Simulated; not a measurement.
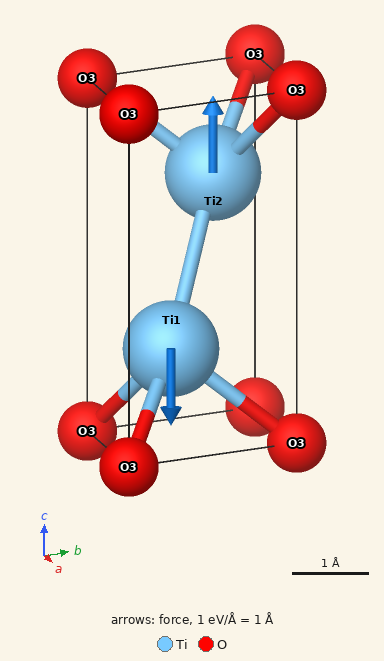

Starting geometry of a crystal of Ti2O (set up in P-3m1) (coarse preliminary run) with the computed forces as blue arrows. The picture is a ball-and-stick view of the cell of the calculation, seen slightly off an axis.

These are results of an electronic-structure code, DFT PBE, scalar-relativistic, plane waves, PAW, not measurements.

Input file:
```yaml
crystal:
  lattice:
    - [2.9193980238, 0.0, 0.0]
    - [-1.4596990119, 2.5282728524, 0.0]
    - [0.0, 0.0, 4.713]
  atoms:
    - { symbol: Ti, position: [0.6666666667, 0.3333333333, 0.27874] }
    - { symbol: Ti, position: [0.3333333333, 0.6666666667, 0.72126] }
    - { symbol: O, position: [0.0, 0.0, 0.0] }
basis:
  ecutwfc: 420
kpoints:
  mp_grid: { grid: [6, 6, 4] }
hamiltonian:
  xc: pbe
scf:
  occupations: { method: gaussian, width: 0.1 }
output:
  forces: true
  stress: true
  eigenvalues: true
relax:
  adjacent_minimum: "off"
  f_tol: 0.05
  max_steps: 80
  cell: { stress_tol: 0.5 }
```

Command:
```bash
dft run input.yaml --threads 2 --pin off --max-ram 5120MiB --backend cpu --events-out ev --progress --plain --runs-dir out
```

Q: What follows when this structure is relaxed?

A: It isn't relaxed: the largest force vector, on Ti atoms, is 1.03 eV/Å. The atoms end up moving mostly along the starting forces (cosine between the two patterns 1.00). The largest moves relative to the cell, 0.065 Å, are those of Ti1 and Ti2. Ti1 goes along −c. O stays in place. Cell: a = b 2.919 → 2.983 Å (+2.2 %), c 4.713 → 4.788 Å (+1.6 %). Volume +6.1 %. Among the contacts that change: Ti1–Ti2 2.682 → 2.833 Å, Ti1–Ti1 2.919 → 2.983 Å, Ti1–Ti2 (another image) 3.122 → 3.068 Å. Among the angles between lasting bonds that change: Ti1–O3–Ti1 86.2° → 88.4°, Ti1–O3–Ti2 93.8° → 91.6°. The space group stays P-3m1 (No. 164). After 3 accepted moves (4 points after the start) the energy has fallen by 44.7 meV per atom. Largest force component: 1 eV/Å at the start, 0.019 eV/Å at the end. The pressure goes from 11.96 to 0.26 GPa. The SCF was repeated once at an unchanged geometry on a basis and grid sized afresh for the cell, which shifted the energy by 2.1 meV per atom at most. Cost: 2.8 s on 2 threads of Arm Neoverse V2, on a shared host, peak memory 0.31 GiB.
